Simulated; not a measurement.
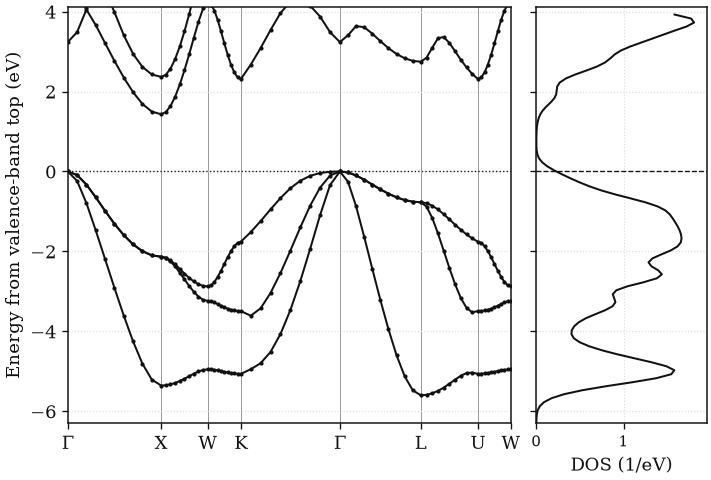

Band structure and density of states. Energies are counted from the top of the valence band. The path runs straight from each named point to the next. The DOS curve is built from the levels of the k mesh with Gaussians 0.55 eV wide, which also blur the band edges; ripples of that width can come from the mesh.

**Which Bravais lattice do the labels of the path belong to?**

A face-centred cubic lattice: the path Γ–X–W–K–Γ–L–U–W runs through the special points of its Brillouin zone.

System: zincblende AlP, space group F-43m (No. 216), 2 atoms in the primitive cell; cubic a = 5.451 Å.

Level of theory: PBEsol, all-electron LAPW, no spin polarisation, no spin-orbit coupling, 8×8×8 k mesh, Fermi-Dirac smearing of 0.05 eV.

**Is there a gap? Give its size, its kind and where the band edges lie.**

The bands leave a gap. The gap along this path is 1.43 eV and indirect, from the valence-band top at Γ to the conduction-band bottom at X; the smallest direct gap is 3.24 eV, at Γ.

**How many bands meet at the valence-band top?**

Three bands meet at the valence-band top at Γ: it is triply degenerate (spin aside).

LDA, GGA and most meta-GGA functionals understate gaps.

Cost: a run of the PBEsol band structure behind this (2 atoms in its input) took 8.3 s on one thread of Arm Neoverse V1, with a peak memory of 0.22 GiB. The command was `dft run input.yaml --threads 1 --pin off --max-ram 3072MiB --backend cpu --events-out ev --progress --plain --runs-dir out`. The host was shared, and the program was a development build.
